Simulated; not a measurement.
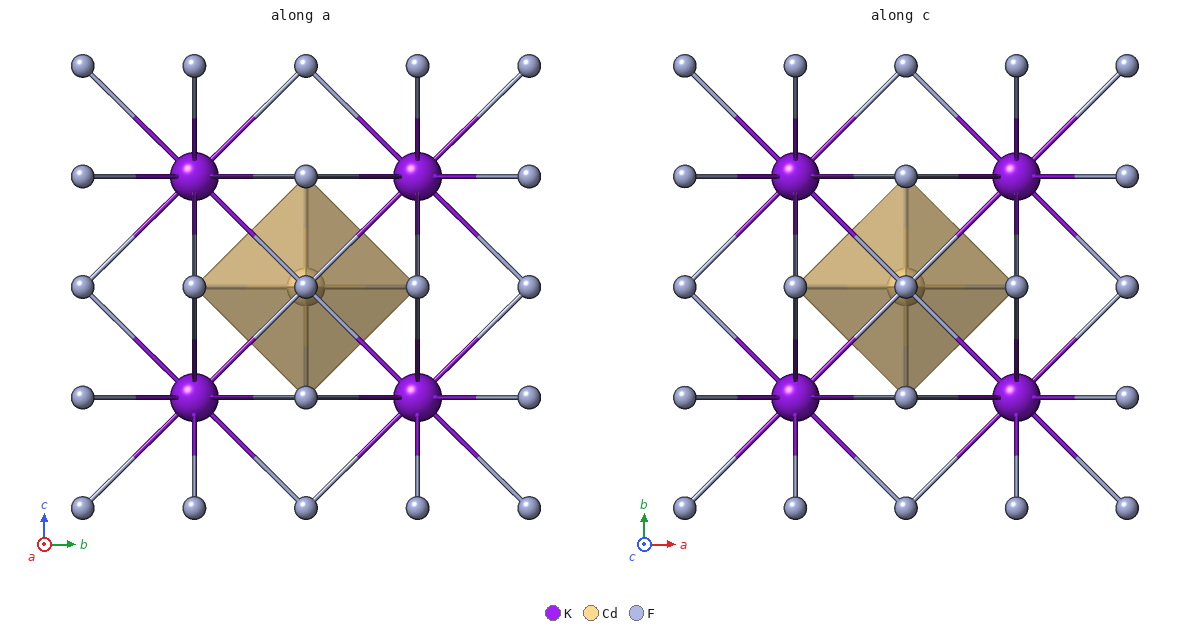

Polyhedral drawing of the structure, looking along the a axis and along the c axis. One unit cell is outlined, and atoms on its boundary appear in each equivalent place. Some neighbours outside the box are added.

KCdF3, a = 4.43 Å, b = 4.43 Å, c = 4.38 Å, α = 90.00°, β = 90.00°, γ = 90.00°.

Level of theory and settings: DFT LDA, scalar-relativistic, plane waves, PAW, a kinetic-energy cutoff of 420 eV, Brillouin-zone sampling on a 6×6×6 mesh, Gaussian smearing of 0.05 eV, no spin polarisation.

Does it come out as a metal, or with a gap?

Answer. A semiconductor at this level, with a gap of 2.77 eV on the k-mesh (the true edges may lie between mesh points, so the gap can be somewhat smaller).

Would the cell expand or shrink if it could?

Answer. The computed pressure is -4.6 GPa (stretched: it would shrink).

Origin of the cell: a structure listed in the Materials Project. The cell was then strained or its atoms displaced on purpose. It was the input of a calculation with the program.

At this level of theory the cell isn't at rest (stretched, at -5 GPa), so its distances can differ from those at equilibrium, the more so the softer the solid.

Timing: the LDA single point behind this (5 atoms in its input) needed 3.1 s of wall time on one thread (processor not recorded). The program was a development build.
